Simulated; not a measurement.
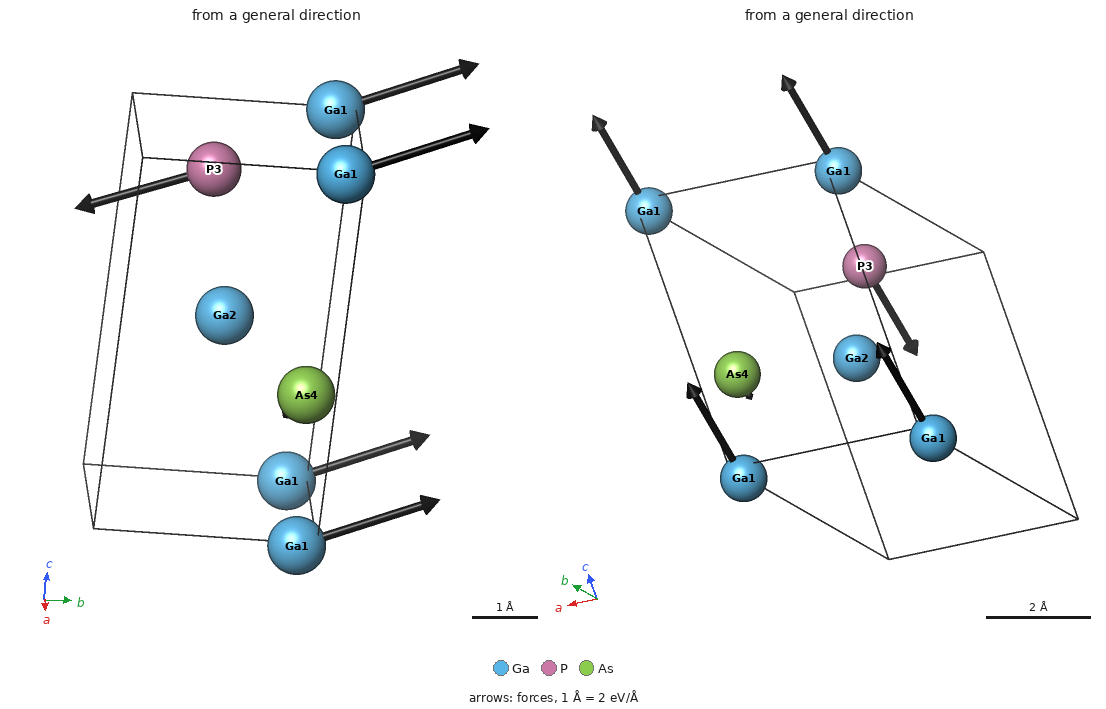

Spheres-only drawing of the structure, looking from two general directions. The cell (the run's own, in a reduced setting) is drawn as a box. The arrows are the computed forces on the atoms.

System: Ga₂AsP. Electronic-structure method: DFT r2SCAN, scalar-relativistic, plane waves, PAW. Parameters: a kinetic-energy cutoff of 500 eV, k-points about 0.16 Å⁻¹ apart, Gaussian smearing of 0.05 eV, no spin polarisation.

Has this structure been optimised to equilibrium?

Answer. No. The atoms still feel forces of up to about 3.9 eV/Å, far above a usual threshold of 0.01 to 0.03 eV/Å.

It goes back to a structure listed in the Materials Project. The cell was then strained or its atoms displaced on purpose. A calculation with the program used it as input.

Run time: the r2SCAN single point behind this (4 atoms in its input) needed 3.2 min on 2 threads of Arm Neoverse V2, with a peak memory of 2.1 GiB. The host was shared, so the time is rough. The program was a development build.
